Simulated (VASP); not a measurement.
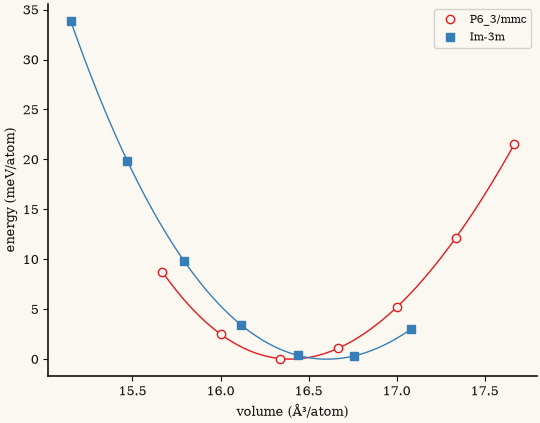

How it was computed, with VASP 6.6.1: plane-wave DFT, no spin polarisation; energies at scaled volumes of the given cell, shape and fractions fixed, counted from the fit's minimum, third-order Birch-Murnaghan fit. Level: PBEsol.

occupations Fermi–Dirac; smearing width 0.05 eV; potentials VASP PAW PBE potentials, recommended; wave cutoff 520 eV.

Figure. Energy against volume, with one curve for each structure, for Al. Each energy curve has its own zero, so the curves don't rank the structures.

Settings that differ: P6_3/mmc: k mesh 11×11×6; Im-3m: k mesh 12×12×12.

The fitted equilibrium volumes, smallest first, are P6_3/mmc 16.397, Im-3m 16.604 Å³/atom. The fitted bulk moduli, smallest first, are Im-3m 73.3, P6_3/mmc 80.0 GPa.

Keep in mind: the atomic fractions, and in a volume scan the shape, are frozen while scaling, which makes layered, chain and framework solids too stiff.

Timing: 14 timed runs behind this took 4.9 s to 2.2 min of wall time each (median 15 s), on one MPI rank of AMD EPYC 7R13 (Zen 3) or Intel Xeon Platinum 8259CL (Skylake/Cascade Lake). The hosts were shared with other jobs, which can slow a run.
